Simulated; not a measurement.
**TiCo₂: single-point calculation (part 1 of 2)**

- system: TiCo₂ (Fd-3m, 6 atoms in the cell)
- method: DFT r2SCAN, scalar-relativistic, plane waves, PAW, spin-polarised

The structure derives from an entry of the Crystallography Open Database. Figures and captions count atoms from 1; the log counts them from 0 in places.

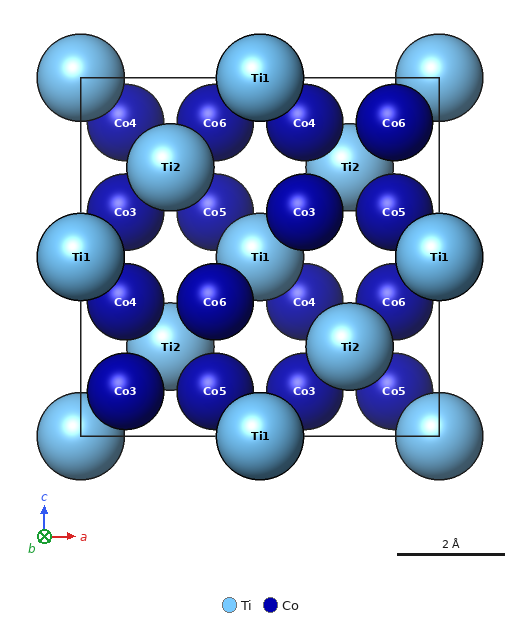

**Figure 1.** The input geometry (spheres-only view of the cell 4 times as large as that of the calculation, set on its symmetry axes, along the b axis; atoms are numbered from 1 in the order of the input). An atom can appear more than once, as a periodic image.

### Key numbers

- outcome: converged
- space group (tolerance 0.01 Å): Fd-3m (227)
- electrons treated: 92
- free energy: −25536.3479 eV
- Fermi energy: 17.256 eV
- gap on the k-point mesh: none (metallic)
- net moment of the cell: 4.03 μB
- integrated absolute moment: 8.35 μB
- pressure: −1.40 GPa
- largest force (length of the vector): under 0.001 eV/Å
- hardware: 1 thread of Intel Xeon @ 2.50GHz (Skylake/Cascade Lake), 189 GiB of memory available, shared host
- wall time: 1.7 min
- peak memory: 0.72 GiB

The electronic state found may not be the lowest one. The program warns: no lower state was ruled out.

### The input
```yaml
crystal:
  lattice:
    - [0.0, 3.352, 3.352]
    - [3.352, 0.0, 3.352]
    - [3.352, 3.352, 0.0]
  atoms:
    - { symbol: Ti, position: [0.5, 0.5, 0.5] }
    - { symbol: Ti, position: [0.75, 0.75, 0.75] }
    - { symbol: Co, position: [0.125, 0.125, 0.125], spin: 3.0 }
    - { symbol: Co, position: [0.625, 0.125, 0.125], spin: 3.0 }
    - { symbol: Co, position: [0.125, 0.125, 0.625], spin: 3.0 }
    - { symbol: Co, position: [0.125, 0.625, 0.125], spin: 3.0 }
basis:
  ecutwfc: 500
kpoints:
  mp_grid: { grid: [6, 6, 6] }
hamiltonian:
  xc: r2scan
scf:
  occupations: { method: gaussian, width: 0.1 }
output:
  forces: true
  stress: true
  eigenvalues: true
  populations: true
magnetization:
  spin_polarized: true
```

Run as:
```bash
dft run input.yaml --threads 1 --pin off --max-ram 2560MiB --backend cpu --events-out ev --progress --plain --runs-dir out
```

### What the program printed
```
Engine: dft, x86_64-unknown-linux-gnu
Pseudopotentials: kind: paw
Pseudopotential: Ti, paw, valence charge 12, recommended cutoff 500 eV (meta_gga), Ti.paw
Pseudopotential: Co, paw, valence charge 17, recommended cutoff 500 eV (meta_gga), Co.paw
Functional definition: r2SCAN
  parameter k0 = 0.174
  parameter k1 = 0.065
  parameter a1 = 4.9479
  exchange = r2scan_x(k0 = k0, k1 = k1, a1 = a1)
  correlation = r2scan_c
Crystal: 6 atoms, lattice volume = 75.326 Å³
Basis set: ecut = 500 eV, 1917 PW (Γ), exchange–correlation on 144×144×144 points (64 copies of the dense FFT grid, shifted against one another)
Bands: 63, of which v1, the nominal top of the filled ones, is band 46 counted from 1 (45 counted from 0)
Symmetry: 48 space group operations
Space group: Fd-3m (ITA 227), of the structure as read, at distance tolerance 4.2e-5 Å
Magnetic group: BNS 227.128 (UNI 1630), of the structure as read, at distance tolerance 4.2e-5 Å
k-points: 16 of 216
Non-local potential: Ti, projectors of the file, l = 0: 3, l = 1: 2, l = 2: 3, l = 3: 1
Non-local potential: Co, projectors of the file, l = 0: 3, l = 1: 2, l = 2: 3, l = 3: 1
PAW form: soft (Blöchl's): semilocal exchange-correlation on the pseudo side does not see the compensation charge
PAW frozen core: Ti, regenerated for the run's functional (the file was generated under x = pbe(κ = 0.804, μ = 0.2195149727645171), c = pbe(β = 0.06672455060314922))
PAW frozen core: Co, regenerated for the run's functional (the file was generated under x = pbe(κ = 0.804, μ = 0.2195149727645171), c = pbe(β = 0.06672455060314922))
PAW one-centre angular grid: Ti, 590 points (default); XC on 160 Gauss nodes
PAW one-centre angular grid: Co, 590 points (default); XC on 160 Gauss nodes
Initial density: superposition of atomic densities (chi_scale 0.1, normalization cell)
Starting moments: Σ|m| = 12 μB on 4 of 6 sites
Initial wavefunctions: pseudopotential atomic-orbital guess
Functional: x = r2scan, c = r2scan; τ floored in thin density (d = 2e-4 eV/Å³)
SCF iter   1: F=—  HF=-25534.413671 eV  |F-HF|=—  |Δ(HF+E_count)|=         —  Δρ=7.64e-2 (↑7.64e-2 ↓5.24e-2)  dr2=7.30e0  dr2_τ=5.37e-2  dr2_m=4.54e-1  M=9.368 μB ∫|m|=10.317 μB  β_m=1.00  ethr=3.10e-3  ⟨swp⟩=5.2  Hψ=6059  notcnv=0  defer=31
Mixer restart at iter 1: flushing history
preconditioner: auto → Kerker (q_TF=auto, 2.821 Å⁻¹)  [metal: Δε(μ)=0.007 eV  Ē_g=7.440 eV  σ=0.100 eV  W_gap=0.04  n_scr=26 (ndim 8)  ℏωp=28.4 eV  f_vac=0.000  D(μ)=9.30/eV (n_scr^D=136)]
spin=Collinear: Kerker preconditioning applied to the charge; magnetization (m = ρ↑ − ρ↓) channel mixes plain (no charge-response kernel on spin).
SCF iter   2: F=—  HF=-25532.541991 eV  |F-HF|=—  |Δ(HF+E_count)|=    1.87e0  Δρ=3.47e-2 (↑3.47e-2 ↓2.56e-2)  dr2=2.70e0  dr2_τ=4.08e-2  dr2_m=2.01e-1  M=7.831 μB ∫|m|=10.288 μB  β_m=1.00  ethr=3.10e-3  ⟨swp⟩=2.5  Hψ=3579  notcnv=0  defer=210  κ⁻¹=1.0e0(r=1)
SCF iter   3: F=—  HF=-25533.422812 eV  |F-HF|=—  |Δ(HF+E_count)|=   8.81e-1  Δρ=2.27e-2 (↑2.27e-2 ↓2.14e-2)  dr2=1.80e0  dr2_τ=5.66e-3  dr2_m=9.82e-2  M=7.049 μB ∫|m|=10.272 μB  β_m=1.00  ethr=2.94e-3  ⟨swp⟩=2.0  Hψ=2388  notcnv=0  defer=209  κ⁻¹=3.8e-2(r=2)
SCF iter   4: F=—  HF=-25535.451266 eV  |F-HF|=—  |Δ(HF+E_count)|=    2.03e0  Δρ=1.67e-2 (↑7.54e-3 ↓1.67e-2)  dr2=4.15e-1  dr2_τ=1.92e-3  dr2_m=6.27e-2  M=5.567 μB ∫|m|=9.980 μB  β_m=1.00  ethr=1.95e-3  ⟨swp⟩=2.7  Hψ=3241  notcnv=0  defer=206  κ⁻¹=8.0e-3(r=3)
SCF iter   5: F=—  HF=-25535.844637 eV  |F-HF|=—  |Δ(HF+E_count)|=   3.93e-1  Δρ=1.47e-2 (↑6.65e-3 ↓1.47e-2)  dr2=3.56e-1  dr2_τ=1.23e-3  dr2_m=4.93e-2  M=5.112 μB ∫|m|=9.702 μB  β_m=1.00  ethr=4.51e-4  ⟨swp⟩=2.3  Hψ=2682  notcnv=0  defer=205  κ⁻¹=1.3e-3(r=4)
SCF iter   6: F=—  HF=-25536.227453 eV  |F-HF|=—  |Δ(HF+E_count)|=   3.83e-1  Δρ=5.76e-3 (↑5.39e-3 ↓5.76e-3)  dr2=7.94e-2  dr2_τ=1.69e-3  dr2_m=1.86e-3  M=4.133 μB ∫|m|=8.950 μB  β_m=1.00  ethr=3.87e-4  ⟨swp⟩=2.2  Hψ=3070  notcnv=0  defer=205  κ⁻¹=6.1e-4(r=5)
SCF iter   7: F=—  HF=-25536.307296 eV  |F-HF|=—  |Δ(HF+E_count)|=         —  Δρ=9.74e-3 (↑9.74e-3 ↓7.39e-3)  dr2=4.18e-2  dr2_τ=1.12e-3  dr2_m=3.97e-2  M=4.004 μB ∫|m|=8.675 μB  β_m=1.00  ethr=8.63e-5  ⟨swp⟩=2.6  Hψ=3256  notcnv=0  defer=231
Mixer restart at iter 7: flushing history
SCF iter   8: F=—  HF=-25536.305145 eV  |F-HF|=—  |Δ(HF+E_count)|=   2.15e-3  Δρ=4.50e-3 (↑4.50e-3 ↓3.28e-3)  dr2=2.47e-2  dr2_τ=4.48e-4  dr2_m=2.09e-3  M=4.001 μB ∫|m|=8.586 μB  β_m=1.00  ethr=4.55e-5  ⟨swp⟩=1.5  Hψ=2138  notcnv=0  defer=231  κ⁻¹=1.0e0(r=1)
SCF iter   9: F=—  HF=-25536.321831 eV  |F-HF|=—  |Δ(HF+E_count)|=   1.67e-2  Δρ=3.02e-3 (↑3.02e-3 ↓2.67e-3)  dr2=1.11e-2  dr2_τ=3.16e-4  dr2_m=1.96e-4  M=4.021 μB ∫|m|=8.514 μB  β_m=1.00  ethr=2.68e-5  ⟨swp⟩=2.2  Hψ=2805  notcnv=0  defer=224  κ⁻¹=8.1e-2(r=2)
SCF iter  10: F=—  HF=-25536.340496 eV  |F-HF|=—  |Δ(HF+E_count)|=   1.87e-2  Δρ=1.79e-3 (↑1.79e-3 ↓1.79e-3)  dr2=4.03e-3  dr2_τ=1.22e-4  dr2_m=3.65e-5  M=4.042 μB ∫|m|=8.445 μB  β_m=1.00  ethr=1.21e-5  ⟨swp⟩=2.0  Hψ=3528  notcnv=0  defer=224  κ⁻¹=4.2e-3(r=3)
SCF iter  11: F=—  HF=-25536.345907 eV  |F-HF|=—  |Δ(HF+E_count)|=   5.41e-3  Δρ=7.73e-4 (↑6.66e-4 ↓7.73e-4)  dr2=2.99e-4  dr2_τ=1.47e-5  dr2_m=9.52e-5  M=4.034 μB ∫|m|=8.440 μB  β_m=1.00  ethr=4.38e-6  ⟨swp⟩=2.1  Hψ=3333  notcnv=0  defer=224  κ⁻¹=4.3e-4(r=4)
SCF iter  12: F=—  HF=-25536.346711 eV  |F-HF|=—  |Δ(HF+E_count)|=   8.05e-4  Δρ=6.73e-4 (↑4.09e-4 ↓6.73e-4)  dr2=1.38e-4  dr2_τ=6.00e-6  dr2_m=4.91e-5  M=4.035 μB ∫|m|=8.415 μB  β_m=1.00  ethr=3.25e-7  ⟨swp⟩=2.0  Hψ=3073  notcnv=0  defer=224  κ⁻¹=3.0e-4(r=5)
SCF iter  13: F=—  HF=-25536.347188 eV  |F-HF|=—  |Δ(HF+E_count)|=   4.77e-4  Δρ=4.97e-4 (↑2.93e-4 ↓4.97e-4)  dr2=9.20e-5  dr2_τ=2.60e-6  dr2_m=1.59e-5  M=4.037 μB ∫|m|=8.387 μB  β_m=1.00  ethr=1.50e-7  ⟨swp⟩=2.5  Hψ=3179  notcnv=0  defer=224  κ⁻¹=2.4e-4(r=6)
SCF iter  14: F=—  HF=-25536.347594 eV  |F-HF|=—  |Δ(HF+E_count)|=   4.06e-4  Δρ=2.95e-4 (↑2.04e-4 ↓2.95e-4)  dr2=4.49e-5  dr2_τ=1.10e-6  dr2_m=2.53e-6  M=4.038 μB ∫|m|=8.357 μB  β_m=1.00  ethr=1.00e-7  ⟨swp⟩=2.5  Hψ=3514  notcnv=0  defer=224  κ⁻¹=3.3e-5(r=7)
SCF iter  15: F=—  HF=-25536.347827 eV  |F-HF|=—  |Δ(HF+E_count)|=   2.32e-4  Δρ=1.24e-4 (↑8.41e-5 ↓1.24e-4)  dr2=6.40e-6  dr2_τ=1.89e-7  dr2_m=2.51e-6  M=4.033 μB ∫|m|=8.346 μB  β_m=1.00  ethr=4.88e-8  ⟨swp⟩=2.0  Hψ=3547  notcnv=0  defer=224  κ⁻¹=7.3e-6(r=8)
SCF iter  16: F=—  HF=-25536.347853 eV  |F-HF|=—  |Δ(HF+E_count)|=   2.67e-5  Δρ=5.55e-5 (↑4.53e-5 ↓5.55e-5)  dr2=2.58e-6  dr2_τ=7.34e-8  dr2_m=1.54e-7  M=4.033 μB ∫|m|=8.345 μB  β_m=1.00  ethr=6.96e-9  ⟨swp⟩=2.0  Hψ=3133  notcnv=0  defer=224  κ⁻¹=1.3e-5(r=8)
SCF iter  17: F=—  HF=-25536.347863 eV  |F-HF|=—  |Δ(HF+E_count)|=   9.84e-6  Δρ=3.81e-5 (↑3.05e-5 ↓3.81e-5)  dr2=1.01e-6  dr2_τ=3.05e-8  dr2_m=1.48e-7  M=4.034 μB ∫|m|=8.345 μB  β_m=1.00  ethr=2.81e-9  ⟨swp⟩=2.0  Hψ=3222  notcnv=0  defer=224  κ⁻¹=2.9e-5(r=8)
SCF iter  18: F=—  HF=-25536.347865 eV  |F-HF|=—  |Δ(HF+E_count)|=   2.27e-6  Δρ=1.81e-5 (↑1.51e-5 ↓1.81e-5)  dr2=1.63e-7  dr2_τ=7.82e-9  dr2_m=4.39e-8  M=4.035 μB ∫|m|=8.344 μB  β_m=1.00  ethr=1.10e-9  ⟨swp⟩=2.0  Hψ=3500  notcnv=0  defer=224  κ⁻¹=2.8e-5(r=8)
SCF iter  19: F=—  HF=-25536.347866 eV  |F-HF|=—  |Δ(HF+E_count)|=   4.49e-7  Δρ=1.25e-5 (↑1.25e-5 ↓8.56e-6)  dr2=9.08e-8  dr2_τ=3.15e-9  dr2_m=9.73e-9  M=4.035 μB ∫|m|=8.344 μB  β_m=1.00  ethr=1.77e-10  ⟨swp⟩=2.0  Hψ=3517  notcnv=0  defer=224  κ⁻¹=3.5e-5(r=8)
SCF iter  20: F=—  HF=-25536.347866 eV  |F-HF|=—  |Δ(HF+E_count)|=   4.00e-7  Δρ=6.86e-6 (↑6.86e-6 ↓6.26e-6)  dr2=3.40e-8  dr2_τ=1.78e-9  dr2_m=5.44e-9  M=4.035 μB ∫|m|=8.345 μB  β_m=1.00  ethr=9.86e-11  ⟨swp⟩=2.0  Hψ=3431  notcnv=0  defer=224  κ⁻¹=9.7e-5(r=8)
SCF iter  21: F=—  HF=-25536.347866 eV  |F-HF|=—  |Δ(HF+E_count)|=   1.73e-7  Δρ=1.82e-6 (↑1.82e-6 ↓1.80e-6)  dr2=2.94e-9  dr2_τ=9.16e-11  dr2_m=5.14e-10  M=4.034 μB ∫|m|=8.345 μB  β_m=1.00  ethr=3.70e-11  ⟨swp⟩=2.0  Hψ=3510  notcnv=0  defer=224  κ⁻¹=1.5e-4(r=8)
SCF iter  22: F=-25536.347866 eV  HF=-25536.347866 eV  |F-HF|=6.97e-8  |Δ(HF+E_count)|=   5.57e-8  Δρ=4.79e-6 (↑4.79e-6 ↓4.73e-6)  dr2=1.14e-9  dr2_τ=6.92e-10  dr2_m=1.51e-8  M=4.035 μB ∫|m|=8.344 μB  ethr=3.20e-12  ⟨swp⟩=7.8  Hψ=7856  notcnv=0
SCF 1 converged in 22 iterations: F = -25536.347866 eV  dr2 = 1.14e-9
  greatest PAW one-centre occupation: 1.003 electrons in one spin orbital (limit 2), on the Co atom at site 5 (counted from 0), in its partial waves of l = 1
```

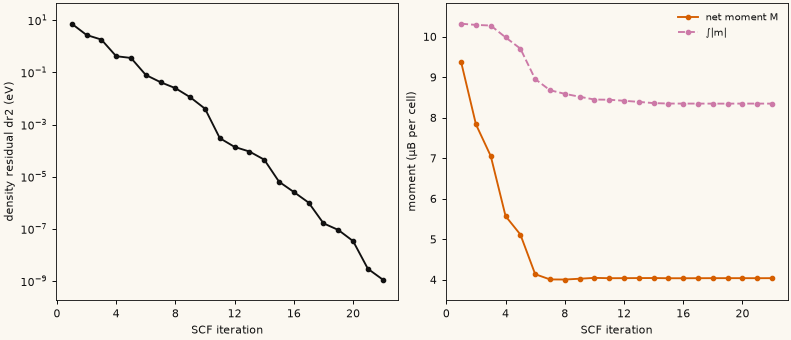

**Figure 2.** Convergence of the self-consistent field: density residual dr2 and magnetic moment against the SCF iteration. The residual falls at every step. The net moment goes from 9.4 to 4.0 μB per cell.
